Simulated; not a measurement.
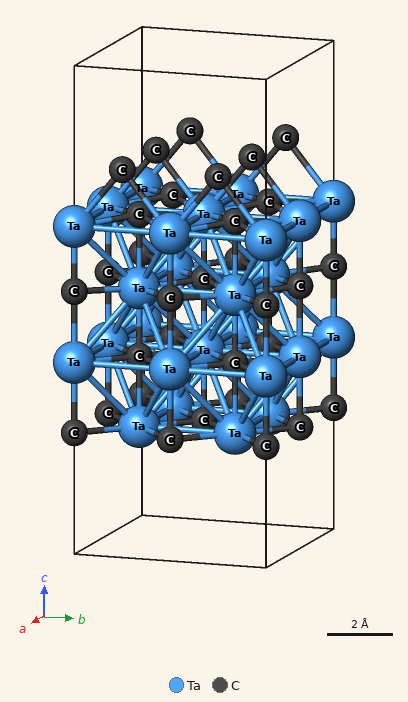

Fig. 1: The starting structure (ball-and-stick view of the 2 × 2 repeat of the cell, with the vacuum cut short, seen slightly off an axis). An atom can appear more than once, as a periodic image.

## Run report: Ta4C5, geometry relaxation (part 1 of 3)

- system: Ta4C5 (slab, 9 atoms in the cell)
- method: DFT PBEsol, scalar-relativistic, plane waves, PAW, no spin polarisation

The structure derives from an entry of the Crystallography Open Database. The input holds or restrains some coordinates. It belongs to a series of runs on one base structure; here: C put at a hollow Ta-Ta site.

Input
```yaml
crystal:
  lattice:
    - [3.1393032033, 0.0, 0.0]
    - [0.0, 3.1393032033, 0.0]
    - [0.0, 0.0, 25.6594677497]
  atoms:
    - { symbol: Ta, position: [0.5, 0.5, 0.3312617425] }
    - { symbol: C, position: [0.0, 0.0, 0.3312617425] }
    - { symbol: Ta, position: [0.0, 0.0, 0.417772601] }
    - { symbol: C, position: [0.5, 0.5, 0.417772601] }
    - { symbol: Ta, position: [0.5, 0.5, 0.501671806] }
    - { symbol: C, position: [0.0, 0.0, 0.5049817358] }
    - { symbol: Ta, position: [0.0, 0.0, 0.585028824] }
    - { symbol: C, position: [0.5, 0.5, 0.5919529002] }
    - { symbol: C, position: [0.0, 0.5, 0.6589846881] }
basis:
  ecutwfc: 420
kpoints:
  mp_grid: { grid: [9, 9, 1] }
hamiltonian:
  xc: pbesol
scf:
  occupations: { method: gaussian, width: 0.1 }
output:
  forces: true
  eigenvalues: true
  write_density: true
  write_potential: true
  elf: true
  volumetric_format: npy
relax:
  adjacent_minimum: "off"
  f_tol: 0.03
  max_steps: 70
  constraints: [{ sites: [0, 1, 2, 3] }]
efield:
  axis: 3
  dipole_correction: true
  ramp_width: 0.04
```

Launch command:
```bash
dft run input.yaml --threads 1 --pin off --max-ram 2560MiB --backend cpu --events-out ev --progress --plain --runs-dir out
```

The program's output
```
Engine: dft, x86_64-unknown-linux-gnu
Pseudopotentials: kind: paw
Pseudopotential: Ta, paw, valence charge 13, recommended cutoff 420 eV (normal), Ta.paw
Pseudopotential: C, paw, valence charge 4, recommended cutoff 420 eV (normal), C.paw
Functional definition: PBEsol
  exchange = pbesol_x
  correlation = pbesol_c
Crystal: 9 atoms, lattice volume = 252.880 Å³
Basis set: ecut = 420 eV, 4997 PW (Γ), exchange–correlation on 48×48×360 points (8 copies of the dense FFT grid, shifted against one another)
Bands: 45, of which v1, the nominal top of the filled ones, is band 36 counted from 1 (35 counted from 0)
Symmetry: 4 space group operations
Space group: Pmm2 (ITA 25), of the structure as read, at distance tolerance 6.3e-5 Å
k-points: 25 of 81
Non-local potential: Ta, projectors of the file, l = 0: 3, l = 1: 2, l = 2: 2, l = 3: 1
Non-local potential: C, projectors of the file, l = 0: 2, l = 1: 2, l = 2: 1
PAW form: soft (Blöchl's): semilocal exchange-correlation on the pseudo side does not see the compensation charge
PAW frozen core: Ta, regenerated for the run's functional, and the local potential with it (the file was generated under x = pbe(κ = 0.804, μ = 0.2195149727645171), c = pbe(β = 0.06672455060314922))
PAW frozen core: C, regenerated for the run's functional, and the local potential with it (the file was generated under x = pbe(κ = 0.804, μ = 0.2195149727645171), c = pbe(β = 0.06672455060314922))
PAW one-centre angular grid: Ta, 590 points (default); XC on 64 Gauss nodes
PAW one-centre angular grid: C, 110 points (default); XC on 64 Gauss nodes
Initial density: superposition of atomic densities (neutral atoms: chi_scale 0, normalization atom), corrected by the library's trained network
Initial wavefunctions: pseudopotential atomic-orbital guess
Functional: x = pbesol(κ = 0.804, μ = 0.12345679012345678), c = pbesol(β = 0.046)
SCF iter   1: F=—  HF=-40457.250529 eV  |F-HF|=—  |Δ(HF+E_count)|=         —  Δρ=8.06e-3  dr2=1.34e0  ethr=1.77e-3  p=-0.135 e·Å  D=-9.67e-2 V/Å  ΔV_dip=2.48 eV  dr2_dipole=5.22e-1  V_vac-E_F(+/−)=6.40/3.92 eV  ⟨swp⟩=8.7  Hψ=5929  notcnv=0
efield: sawtooth ramp at fractional position 0.9751 (placed from the atoms, in the widest stretch of the axis that holds none; the zero of the levels goes with the place), width 0.0400; the density the first Hamiltonian is built on has a dipole p = -0.135 e·Å; the dipole correction subtracts the counter field D = -9.67e-2 V/Å, which shifts the + side's vacuum level by +2.48 eV against the − side's; the planar-averaged density in the ramp window peaks in size at 1.5e-5 e/Å³
preconditioner: auto → LDOS  [metal: Δε(μ)=0.018 eV  Ē_g=7.665 eV  σ=0.100 eV  W_gap=0.10  n_scr=46 (ndim 8)  ℏωp=14.8 eV  f_vac=0.547  D(μ)=6.56/eV (n_scr^D=44)  β→1.0]
SCF iter   2: F=—  HF=-40457.185634 eV  |F-HF|=—  |Δ(HF+E_count)|=   6.49e-2  Δρ=4.24e-3  dr2=1.05e-1  ethr=1.77e-3  p=-0.152 e·Å  D=-1.09e-1 V/Å  ΔV_dip=2.79 eV  dr2_dipole=8.75e-4  V_vac-E_F(+/−)=6.34/3.54 eV  ⟨swp⟩=2.1  Hψ=1674  notcnv=0  defer=46
SCF iter   3: F=—  HF=-40457.178771 eV  |F-HF|=—  |Δ(HF+E_count)|=   6.86e-3  Δρ=1.38e-3  dr2=2.01e-2  ethr=1.45e-4  p=-0.156 e·Å  D=-1.12e-1 V/Å  ΔV_dip=2.87 eV  dr2_dipole=1.69e-3  V_vac-E_F(+/−)=6.31/3.44 eV  ⟨swp⟩=2.3  Hψ=1600  notcnv=0  defer=70
SCF iter   4: F=—  HF=-40457.177636 eV  |F-HF|=—  |Δ(HF+E_count)|=   1.13e-3  Δρ=4.43e-4  dr2=2.08e-3  ethr=2.79e-5  p=-0.159 e·Å  D=-1.14e-1 V/Å  ΔV_dip=2.92 eV  dr2_dipole=7.36e-5  V_vac-E_F(+/−)=6.30/3.37 eV  ⟨swp⟩=2.1  Hψ=1538  notcnv=0  defer=63
SCF iter   5: F=—  HF=-40457.177574 eV  |F-HF|=—  |Δ(HF+E_count)|=   6.23e-5  Δρ=1.07e-4  dr2=1.40e-4  ethr=2.89e-6  p=-0.160 e·Å  D=-1.14e-1 V/Å  ΔV_dip=2.93 eV  dr2_dipole=2.01e-5  V_vac-E_F(+/−)=6.29/3.36 eV  ⟨swp⟩=2.4  Hψ=1565  notcnv=0  defer=61
SCF iter   6: F=-40457.177570 eV  HF=-40457.177580 eV  |F-HF|=9.33e-6  |Δ(HF+E_count)|=   5.89e-6  Δρ=3.02e-5  dr2=8.88e-6  ethr=3.12e-8  p=-0.160 e·Å  D=-1.14e-1 V/Å  ΔV_dip=2.94 eV  dr2_dipole=2.68e-6  V_vac-E_F(+/−)=6.29/3.35 eV  ⟨swp⟩=24.9  Hψ=14087  notcnv=0
SCF 1 converged in 6 iterations: F = -40457.177570 eV  dr2 = 8.88e-6
  greatest PAW one-centre occupation: 1.000 electrons in one spin orbital (limit 2), on the Ta atom at site 4 (counted from 0), in its partial waves of l = 0
relax step   1: F+E_penalty+E_count = -40457.17757019 eV  Δ(F+E_penalty+E_count) = +0.000e0 eV  max|allowed force component| = 3.553e0 eV/Å  Δτ_max = 0.0000 Å  (6 SCF iters, dr2 threshold 2.25e-5 eV, accepted)
Initial density: handed on by an earlier stage of this run
Initial wavefunctions: those handed on with the density
SCF iter   1: F=—  HF=-40458.408303 eV  |F-HF|=—  |Δ(HF+E_count)|=         —  Δρ=1.77e-2  dr2=3.54e0  ethr=3.10e-3  p=-0.160 e·Å  D=-1.14e-1 V/Å  ΔV_dip=2.94 eV  dr2_dipole=8.61e-1  V_vac-E_F(+/−)=6.33/3.39 eV  ⟨swp⟩=5.2  Hψ=2620  notcnv=0  defer=72
efield: sawtooth ramp at fractional position 0.9751 (handed on by an earlier solve), width 0.0400; the density the first Hamiltonian is built on has a dipole p = -0.160 e·Å; the dipole correction subtracts the counter field D = -1.14e-1 V/Å, which shifts the + side's vacuum level by +2.94 eV against the − side's; the planar-averaged density in the ramp window peaks in size at 2.0e-6 e/Å³
preconditioner: auto → LDOS  [metal: Δε(μ)=0.031 eV  Ē_g=7.809 eV  σ=0.100 eV  W_gap=0.18  n_scr=46 (ndim 8)  ℏωp=14.8 eV  f_vac=0.553  D(μ)=4.81/eV (n_scr^D=14)  β→1.0]
SCF iter   2: F=—  HF=-40458.217102 eV  |F-HF|=—  |Δ(HF+E_count)|=   1.91e-1  Δρ=6.00e-3  dr2=1.03e-1  ethr=3.10e-3  p=-0.159 e·Å  D=-1.14e-1 V/Å  ΔV_dip=2.92 eV  dr2_dipole=1.41e-2  V_vac-E_F(+/−)=6.29/3.38 eV  ⟨swp⟩=2.5  Hψ=1673  notcnv=0  defer=69
SCF iter   3: F=—  HF=-40458.205158 eV  |F-HF|=—  |Δ(HF+E_count)|=   1.19e-2  Δρ=1.64e-3  dr2=2.86e-2  ethr=1.43e-4  p=-0.156 e·Å  D=-1.12e-1 V/Å  ΔV_dip=2.87 eV  dr2_dipole=3.68e-3  V_vac-E_F(+/−)=6.27/3.40 eV  ⟨swp⟩=3.0  Hψ=2119  notcnv=0  defer=70
SCF iter   4: F=—  HF=-40458.202390 eV  |F-HF|=—  |Δ(HF+E_count)|=   2.77e-3  Δρ=5.46e-4  dr2=2.69e-3  ethr=3.97e-5  p=-0.152 e·Å  D=-1.09e-1 V/Å  ΔV_dip=2.79 eV  dr2_dipole=4.32e-4  V_vac-E_F(+/−)=6.20/3.40 eV  ⟨swp⟩=2.0  Hψ=1655  notcnv=0  defer=70
SCF iter   5: F=—  HF=-40458.202276 eV  |F-HF|=—  |Δ(HF+E_count)|=   1.14e-4  Δρ=1.04e-4  dr2=7.45e-5  ethr=3.73e-6  p=-0.151 e·Å  D=-1.08e-1 V/Å  ΔV_dip=2.77 eV  dr2_dipole=4.63e-6  V_vac-E_F(+/−)=6.17/3.41 eV  ⟨swp⟩=2.0  Hψ=1428  notcnv=0  defer=70
SCF iter   6: F=-40458.202276 eV  HF=-40458.202276 eV  |F-HF|=2.60e-7  |Δ(HF+E_count)|=   4.78e-8  Δρ=2.61e-5  dr2=2.38e-6  ethr=1.03e-7  p=-0.150 e·Å  D=-1.07e-1 V/Å  ΔV_dip=2.75 eV  dr2_dipole=6.57e-9  V_vac-E_F(+/−)=6.16/3.41 eV  ⟨swp⟩=27.6  Hψ=14842  notcnv=0
SCF 2 converged in 6 iterations: F = -40458.202276 eV  dr2 = 2.38e-6
  Residual-converged pass: ⟨swp⟩=1.0  Hψ=1226  notcnv=0  max |occ|·‖R‖ = 7.1e-9 eV (tolerance 1.0e-8 eV)  dr2=2.38e-6  dr2_onsite=2.71e-8  max |Δocc| = 2.3e-11
  greatest PAW one-centre occupation: 1.000 electrons in one spin orbital (limit 2), on the Ta atom at site 6 (counted from 0), in its partial waves of l = 0
relax step   2: F+E_penalty+E_count = -40458.20227563 eV  Δ(F+E_penalty+E_count) = -1.025e0 eV  max|allowed force component| = 3.173e0 eV/Å  Δτ_max = 0.1949 Å  (6 SCF iters, dr2 threshold 1.00e-4 eV, accepted)
SCF iter   1: F=—  HF=-40458.994440 eV  |F-HF|=—  |Δ(HF+E_count)|=         —  Δρ=1.77e-2  dr2=3.17e0  ethr=3.10e-3  p=-0.150 e·Å  D=-1.07e-1 V/Å  ΔV_dip=2.75 eV  dr2_dipole=7.98e-1  V_vac-E_F(+/−)=6.21/3.46 eV  ⟨swp⟩=6.0  Hψ=2887  notcnv=0  defer=64
efield: sawtooth ramp at fractional position 0.9751 (handed on by an earlier solve), width 0.0400; the density the first Hamiltonian is built on has a dipole p = -0.150 e·Å; the dipole correction subtracts the counter field D = -1.07e-1 V/Å, which shifts the + side's vacuum level by +2.75 eV against the − side's; the planar-averaged density in the ramp window peaks in size at 1.1e-6 e/Å³
preconditioner: auto → LDOS  [metal: Δε(μ)=0.078 eV  Ē_g=7.980 eV  σ=0.100 eV  W_gap=0.41  n_scr=46 (ndim 8)  ℏωp=14.8 eV  f_vac=0.559  D(μ)=3.55/eV (n_scr^D=12)  β→1.0]
SCF iter   2: F=—  HF=-40458.812223 eV  |F-HF|=—  |Δ(HF+E_count)|=   1.82e-1  Δρ=8.72e-3  dr2=5.26e-1  ethr=3.10e-3  p=-0.150 e·Å  D=-1.07e-1 V/Å  ΔV_dip=2.75 eV  dr2_dipole=1.05e-1  V_vac-E_F(+/−)=6.17/3.43 eV  ⟨swp⟩=2.7  Hψ=1911  notcnv=0  defer=75
SCF iter   3: F=—  HF=-40458.759071 eV  |F-HF|=—  |Δ(HF+E_count)|=   5.32e-2  Δρ=1.83e-3  dr2=4.70e-2  ethr=7.31e-4  p=-0.151 e·Å  D=-1.08e-1 V/Å  ΔV_dip=2.77 eV  dr2_dipole=1.05e-2  V_vac-E_F(+/−)=6.24/3.47 eV  ⟨swp⟩=2.6  Hψ=1989  notcnv=0  defer=72
SCF iter   4: F=—  HF=-40458.755978 eV  |F-HF|=—  |Δ(HF+E_count)|=   3.09e-3  Δρ=4.54e-4  dr2=2.88e-3  ethr=6.53e-5  p=-0.149 e·Å  D=-1.07e-1 V/Å  ΔV_dip=2.74 eV  dr2_dipole=6.62e-4  V_vac-E_F(+/−)=6.21/3.47 eV  ⟨swp⟩=2.0  Hψ=1487  notcnv=0  defer=67
SCF iter   5: F=-40458.756012 eV  HF=-40458.756059 eV  |F-HF|=4.70e-5  |Δ(HF+E_count)|=   8.08e-5  Δρ=9.80e-5  dr2=6.26e-5  ethr=1.39e-7  p=-0.148 e·Å  D=-1.06e-1 V/Å  ΔV_dip=2.72 eV  dr2_dipole=2.21e-6  V_vac-E_F(+/−)=6.20/3.48 eV  ⟨swp⟩=26.4  Hψ=15828  notcnv=0
SCF 3 converged in 5 iterations: F = -40458.756012 eV  dr2 = 6.26e-5
  Residual-converged pass: ⟨swp⟩=1.0  Hψ=1226  notcnv=0  max |occ|·‖R‖ = 7.0e-9 eV (tolerance 1.0e-8 eV)  dr2=6.26e-5  dr2_onsite=4.76e-7  max |Δocc| = 1.5e-10
relax step   3: F+E_penalty+E_count = -40458.75601193 eV  Δ(F+E_penalty+E_count) = -5.537e-1 eV  max|allowed force component| = 6.192e-1 eV/Å  Δτ_max = 0.1941 Å  (5 SCF iters, dr2 threshold 1.00e-4 eV, accepted)
iter 1 solved again at ethr=8.24e-4 eV; its pass at ethr=3.10e-3 eV (dr2=5.93e-1 eV) is discarded
```

Run time: the PBEsol relaxation behind this (9 atoms in its input) took 4.8 min of wall time on one thread of AMD EPYC 7R43 (Zen 3), with a peak memory of 0.59 GiB. The host was shared, so the time is rough. The program was a development build.
